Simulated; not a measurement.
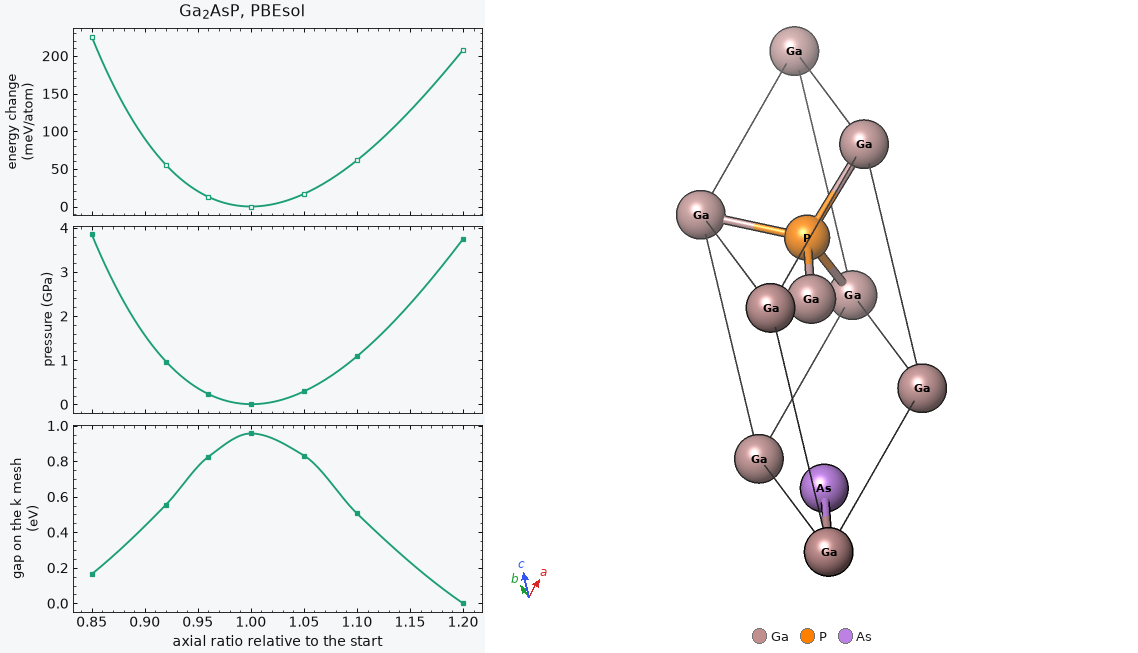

The picture above shows the energy change, pressure and gap on the k mesh against relative axial ratio for Ga₂AsP, space group R3m (No. 160). The cell is drawn beside the plot.

Structure:
```yaml
crystal:
  lattice:
    - [1.96108, 1.13223, 6.40863]
    - [-1.96108, 1.13223, 6.40863]
    - [0.00000, -2.26446, 6.40863]
  atoms:
    - { symbol: Ga, position: [0.99750, 0.99750, 0.99750] }
    - { symbol: Ga, position: [0.50258, 0.50258, 0.50258] }
    - { symbol: P, position: [0.62511, 0.62511, 0.62511] }
    - { symbol: As, position: [0.12481, 0.12481, 0.12481] }
```

Computed with an electronic-structure code: deformation of a crystal at fixed volume, lengths along the axis scaled against those across it, fractional coordinates fixed, by plane-wave density functional theory with PAW datasets, free energies less that of the undisturbed cell, pressure positive in compression; scalar-relativistic. Level: PBEsol, no spin polarisation.

wave cutoff 420 eV; k mesh 12×12×12; occupations Gaussian; smearing width 0.05 eV; k shift (0, 0, 0) (mesh steps); start relaxed; path axial; axis direction (0, 0, 1) (Cartesian unit vector).

Question: At which relative axial ratio is the energy change least?

Answer: The lowest computed point is at relative axial ratio 1.00 (0 meV/atom).

Question: How does the pressure vary with relative axial ratio?

Answer: It goes from 3.853 GPa at relative axial ratio 0.85 to 3.745 GPa at 1.20, not monotonically, with a low of 0.004 GPa at 1.00.

Limits of the calculation: gap closes along the scan on a mesh chosen for the insulator; the atomic fractions, and in a volume scan the shape, are frozen while scaling, which makes layered, chain and framework solids too stiff.

The computed values:

```csv
axial ratio relative to the start,energy change (meV/atom),pressure (GPa),gap on the k mesh (eV)
0.85,226,3.853,0.164
0.92,55,0.971,0.555
0.96,13,0.233,0.825
1.00,0,0.004,0.956
1.05,17,0.293,0.832
1.10,61,1.087,0.506
1.20,208,3.745,0.000
```

Cost: 7 of the runs behind this (PBEsol single point; inputs of 4 atoms) took 36 to 57 s of wall time each (median 43 s), on one thread of Intel Xeon Platinum 8259CL (Skylake/Cascade Lake). Launch command: `dft run input.yaml --threads 1 --pin off --max-ram 2560MiB --backend cpu --events-out ev --progress --plain --runs-dir out`. The hosts were shared, and the program was a development build.
